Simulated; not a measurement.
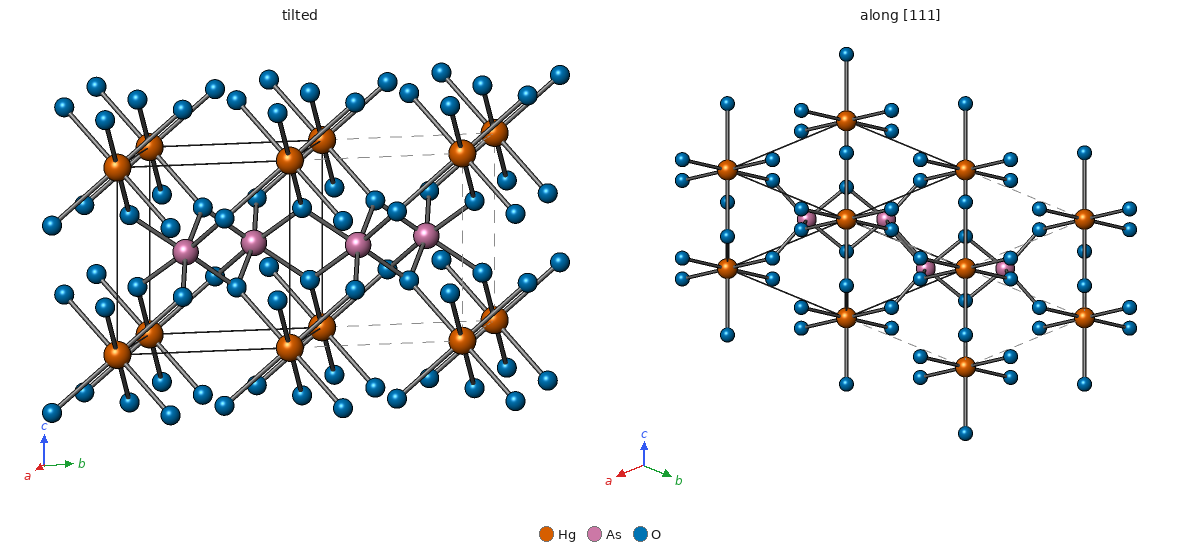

We look at a ball-and-stick model of the crystal slightly off an axis and along [111]. Shown are 1×2×1 repeats of the conventional unit cell, one of them outlined in solid lines. A few atoms beyond the faces are included. Cell: a = 4.861 Å, b = 4.861 Å, c = 4.997 Å, α = 90.00°, β = 90.00°, γ = 120.00°.

Caption:

The structure is one of HgAs₂O₆. The atoms follow space group P-31m (No. 162); the Bravais lattice is primitive hexagonal. Counting shared atoms by their share gives 1 Hg, 2 As, 6 O, or 9 atoms. Hg sits among six O in a distorted octahedral arrangement at about 2.4 Å. Each As atom has six O in a distorted octahedral arrangement at about 1.8 Å around it. Each O atom is coordinated by two As and one Hg (about 1.8 Å to As, 2.4 Å to Hg). The bonds build a three-dimensional framework.

The model was built from a measured structure from the Crystallography Open Database. Earlier steps of the study may have refined or changed the cell and positions. A calculation with the program used it as input.

At this level of theory the cell isn't at rest (compressed, at 10 GPa), so its distances can differ from those at equilibrium, the more so the softer the solid.

Time and hardware: the PBE band structure behind this (9 atoms in its input) took 14 s of wall time on 2 threads of AMD EPYC 7R13 (Zen 3), with a peak memory of 0.54 GiB. Launch command: `dft run input.yaml --threads 2 --pin off --max-ram 29491MiB --backend cpu --events-out ev --progress --plain --runs-dir out`. The host was shared with other jobs. The program was a development build.
